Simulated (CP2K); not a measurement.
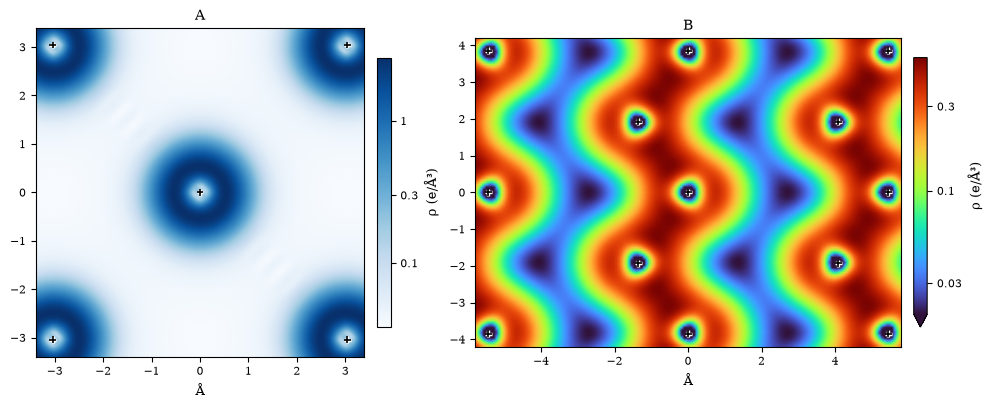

The valence electron density of 2 systems, each on a plane through atoms (crosses mark nuclei in the plane).

Computed with Kohn-Sham DFT of a periodic cell, RPBE, GTH-PBE with UZH-TZVP basis (CP2K 2026.2).

System 1: Sr, the (100) plane of the conventional cell. Space group Fm-3m.

System 2: Si, the (110) plane of the conventional cell. Space group Fd-3m; a cell that goes back to a database of computed crystals (as listed there, or changed since), not necessarily the ambient phase.

```xyz
8
Lattice="3.8493 2.2224 -3.1429 0.0000 4.4448 3.1429 3.8493 -2.2224 3.1429" Properties=species:S:1:pos:R:3 pbc="T T T"
Si    0.0000    2.2224    1.5715
Si    1.9246   -1.1112    1.5715
Si    1.9246    1.1112   -1.5715
Si    3.8493    2.2224    1.5715
Si    1.9246    3.3336    2.3572
Si    3.8493    0.0000    2.3572
Si    3.8493    2.2224   -0.7857
Si    5.7739    3.3336    2.3572
```

Match each panel to its system.

Answer. Panel A is system 1, Sr: the plane holds Sr. Sr–Sr (4.30 Å): ρ at the midpoint is about 0.04 e/Å³. Panel B is system 2, Si: the plane holds Si. Si–Si (2.36 Å): ρ at the midpoint is about 0.56 e/Å³.

Of two timed runs behind this (RPBE single point), the shorter took 13 s of wall time and the longer 30 s, on one thread of Arm Neoverse V1 or Arm Neoverse V2. Launch command of the longer: `OMP_NUM_THREADS=1 cp2k.psmp -i si_scf.inp -o si_scf.out`. The hosts were shared with other jobs, which can slow a run.
